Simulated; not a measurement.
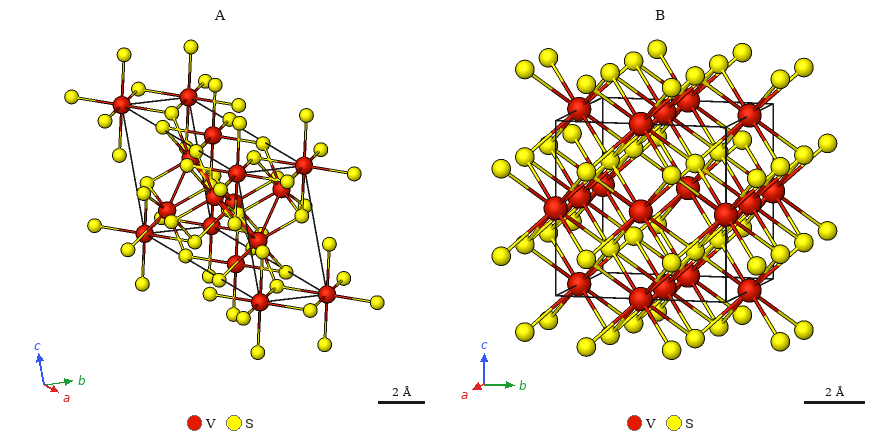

Two structures of V$_{3}$S$_{4}$, each relaxed to rest (conventional cells in solid outline, small ones repeated, not to one scale). Method: DFT PBE, scalar-relativistic, plane waves, PAW, with collinear spins.

Which two forms are compared?

Answer. A: 14 atoms a cell on a base-centred monoclinic lattice, C2/m. B: 14 atoms a cell on a body-centred cubic lattice, Im-3m.

Compare their energies: which is lower?

Answer. A is lower, by 645 meV/atom at this level of theory (energies at zero smearing). Volumes: A 15.5, B 14.9 Å³/atom.

One or both may be structure types tried for this composition rather than known phases.

Cost: of two timed runs behind this, the shorter needed 95 s of wall time and the longer 6.6 min, on 1 to 4 threads of AMD EPYC 7R43 (Zen 3) or Arm Neoverse V1. Shared hosts; development build.
